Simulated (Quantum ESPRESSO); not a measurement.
## Energy of ZnCdSe$_{2}$ along an even scaling of the cell

System: ZnCdSe$_{2}$ (P-4m2, 4 atoms in the cell).
Method: Kohn-Sham DFT of a periodic cell, PBE, SSSP 1.3 efficiency PBE, no spin polarisation (Quantum ESPRESSO 7.5).

The 7 runs differ only in the geometry, by an even scaling of the cell at fixed fractional positions. The structure derives from a Materials Project entry.

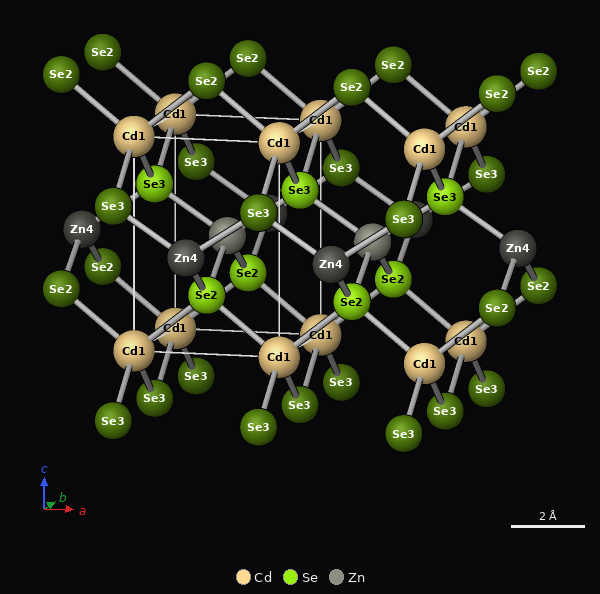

Figure 1. The structure of run 4 (ball-and-stick view of the cell of the calculation, repeated 2 × 1 × 1, seen slightly off an axis; neighbours outside the cell are drawn fainter; atoms are numbered from 1 in the order of the input).

### Input of run 4
```
&CONTROL
  calculation = 'scf'
  prefix = 'pwscf'
  outdir = './tmp'
  pseudo_dir = './pseudo'
  tprnfor = .true.
  tstress = .true.
  disk_io = 'nowf'
/
&SYSTEM
  ibrav = 0
  nat = 4
  ntyp = 3
  ecutwfc = 60
  ecutrho = 480
  nbnd = 31
  occupations = 'smearing'
  smearing = 'fd'
  degauss = 0.00367493
/
&ELECTRONS
  conv_thr = 8d-10
  electron_maxstep = 120
  mixing_beta = 0.5
/
ATOMIC_SPECIES
Cd   112.4140 Cd.pbe-dn-rrkjus_psl.0.3.1.UPF
Se    78.9710 Se_pbe_v1.uspp.F.UPF
Zn    65.3800 Zn_pbe_v1.uspp.F.UPF
CELL_PARAMETERS angstrom
   4.1504522600    0.0000000000    0.0000000000
   0.0000000000    4.1504522600    0.0000000000
   0.0000000000    0.0000000000    5.9619723100
ATOMIC_POSITIONS crystal
Cd     0.0000000000    0.0000000000    0.0000000000
Se     0.5000000000    0.0000000000    0.2739225900
Se     0.0000000000    0.5000000000    0.7260774100
Zn     0.5000000000    0.5000000000    0.5000000000
K_POINTS automatic
7 7 5 0 0 0
```

Command:
```bash
OMP_NUM_THREADS=2 pw.x -in pw.in > pw.out
```

Lattice vectors (Å) and fractional positions of run 4:
```
   4.150452    0.000000    0.000000
   0.000000    4.150452    0.000000
   0.000000    0.000000    5.961972
Cd  0.000000  0.000000  0.000000
Se  0.500000  0.000000  0.273923
Se  0.000000  0.500000  0.726077
Zn  0.500000  0.500000  0.500000
```

Run 2 differs from it as follows:
```diff
-   4.1504522600    0.0000000000    0.0000000000
-   0.0000000000    4.1504522600    0.0000000000
-   0.0000000000    0.0000000000    5.9619723100
+   4.0943581910    0.0000000000    0.0000000000
+   0.0000000000    4.0943581910    0.0000000000
+   0.0000000000    0.0000000000    5.8813952391
```

### Results, with one run withheld

| run | volume per atom (Å³) | free energy per atom, from the lowest run given (meV) | pressure (GPa) | gap on the mesh (eV) |
| --- | --- | --- | --- | --- |
| 1 | 24.135 | 40.53 | 5.90 | 0.95 |
| 2 | 24.649 | ? | ? | ? |
| 3 | 25.162 | 12.14 | 2.99 | 0.83 |
| 4 | 25.676 | 4.46 | 1.73 | 0.77 |
| 5 | 26.189 | 0.55 | 0.62 | 0.71 |
| 6 | 26.703 | 0.00 | −0.37 | 0.66 |
| 7 | 27.216 | 2.47 | −1.26 | 0.61 |

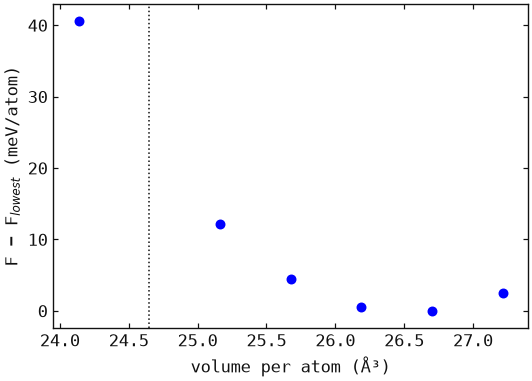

Figure 2. Free energy per atom of the runs given; the dotted line marks run 2.

Estimate the energy of run 2 from the others.

A cubic polynomial in V^(−2/3) (the Birch–Murnaghan form), fitted to the 6 runs given, misses them by under 0.01 meV per atom. With x = V^(−2/3) − 0.11449 Å⁻², it reads F = 3.0613 + 3117.1 x + 7.5587e+05 x² + 1.9566e+06 x³ (meV per atom). At run 2 it gives 23.98 meV per atom, and the run itself gives 24.00. The slope of the fit gives a pressure −dF/dV of 4.40 GPa there, and the run prints 4.36 GPa. The fit has its minimum at 26.533 Å³ per atom, where V d²F/dV² gives 50.4 GPa. Cell shape and fractional positions are held, so this is the stiffness under even scaling; the relaxed bulk modulus wasn't computed. The gap on the mesh goes, without turning, from 0.95 eV in run 1 to 0.61 eV in run 7; run 2 has 0.88 eV. These are gaps of this functional on this mesh, which can miss the band edges; they aren't the measured gap.

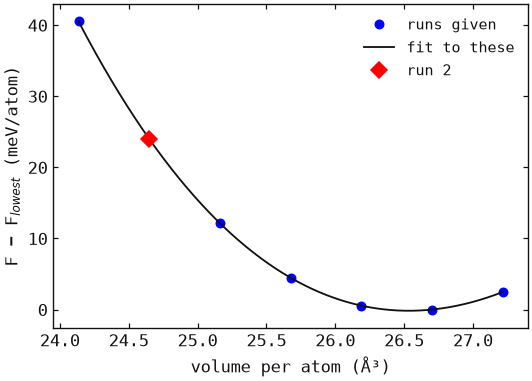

Figure 3. The fit and the withheld run.

### Some lines of the output (run 2)
```
[...]
     total energy              =    -671.18143601 Ry
     total energy              =    -671.19155036 Ry
     total energy              =    -671.19190837 Ry
     total energy              =    -671.19197089 Ry
     total energy              =    -671.19198608 Ry
     total energy              =    -671.19198701 Ry
     total energy              =    -671.19198713 Ry
     total energy              =    -671.19198715 Ry
     total energy              =    -671.19198716 Ry
     the Fermi energy is     6.6073 ev
!    total energy              =    -671.19198716 Ry
     The total energy is F=E-TS. E is the sum of the following terms:
     Computing stress (Cartesian axis) and pressure
          total   stress  (Ry/bohr**3)                   (kbar)     P=       43.57
```

Run times: 7 timed runs behind this (PBE single point; inputs of 4 atoms) took 3.2 to 3.4 min of wall time each (median 3.3 min), on 2 threads of Arm Neoverse V1. The hosts were shared with other jobs.
